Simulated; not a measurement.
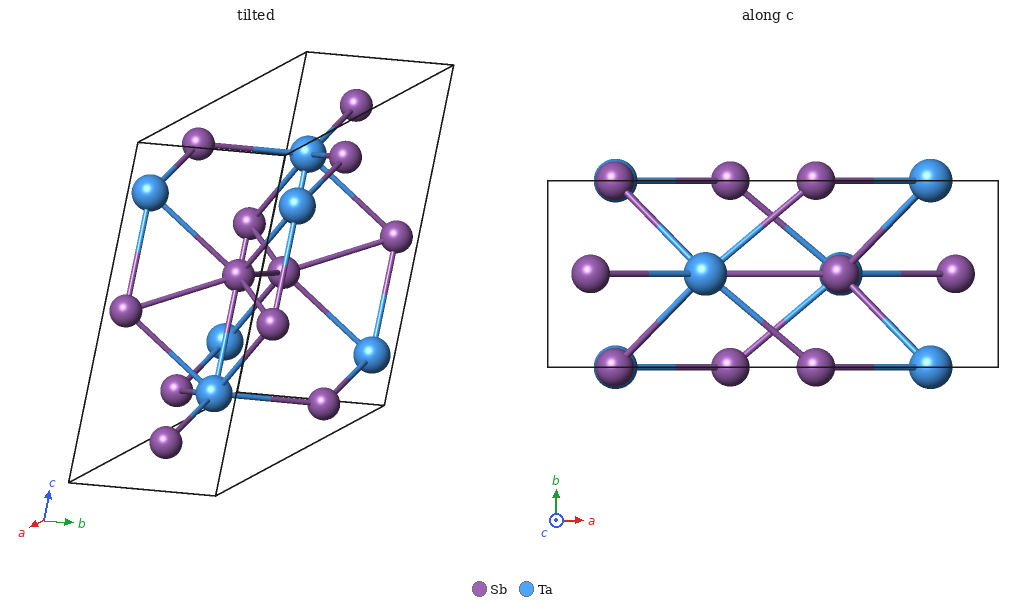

Crystal structure, ball-and-stick style, seen slightly off an axis and along the c axis. The parallelepiped is the conventional unit cell.

TaSb2, space group C2/m (No. 12), a = 10.350 Å, b = 3.693 Å, c = 8.384 Å, α = 90.00°, β = 120.51°, γ = 90.00°. The model was built from a structure listed in the Materials Project. Earlier steps of the study, as a rule a relaxation of our own, may have changed the cell and positions, so they can lie some per cent off the listed ones. The program was used for an electronic-structure calculation on it.

This one geometry was computed with an electronic-structure code (DFT, plane waves, PAW) at five levels of theory: LDA, PBE with spin-orbit coupling, PBEsol, PBE and r2SCAN.

**Which level gives the highest pressure at this volume, and what does that say about its equilibrium volume?**

Highest: PBE with spin-orbit coupling (0.0 GPa) and PBE (0.0 GPa), which points to the largest equilibrium volume. Lowest, with the smallest volume: LDA (-6.6 GPa). Levels within 0.5 GPa of each other can't be told apart.

**How does the band gap change with the level of theory?**

All levels give a metal.

**Collect the results in a table.**

| level | cutoff (eV) | k-mesh of the run's cell | gap (eV) | pressure (GPa) |
| --- | --- | --- | --- | --- |
| LDA | 420 | 8×8×4 | metal | -6.6 |
| PBE with spin-orbit coupling | 420 | 8×8×4 | metal | 0.0 |
| PBEsol | 420 | 8×8×4 | metal | -4.3 |
| PBE | 420 | 8×8×4 | metal | 0.0 |
| r2SCAN | 500 | 8×8×4 | metal | -1.6 |

Gaps are taken on the k-mesh, the band path or extra points of each run.

Wall times with 6 atoms in the input: PBEsol single point, 7.3 s; LDA single point, 7.3 s; r2SCAN single point, 20 s; PBE single point, 48 s; PBE single point with spin-orbit coupling, 93 s. They ran on 4 threads of Arm Neoverse V2. Launch command: `dft run input.yaml --threads 4 --pin off --max-ram 7168MiB --backend cpu --events-out ev --progress --plain --runs-dir out`. The times give a sense of scale, and aren't a controlled comparison. The hosts were shared, and the program was a development build.
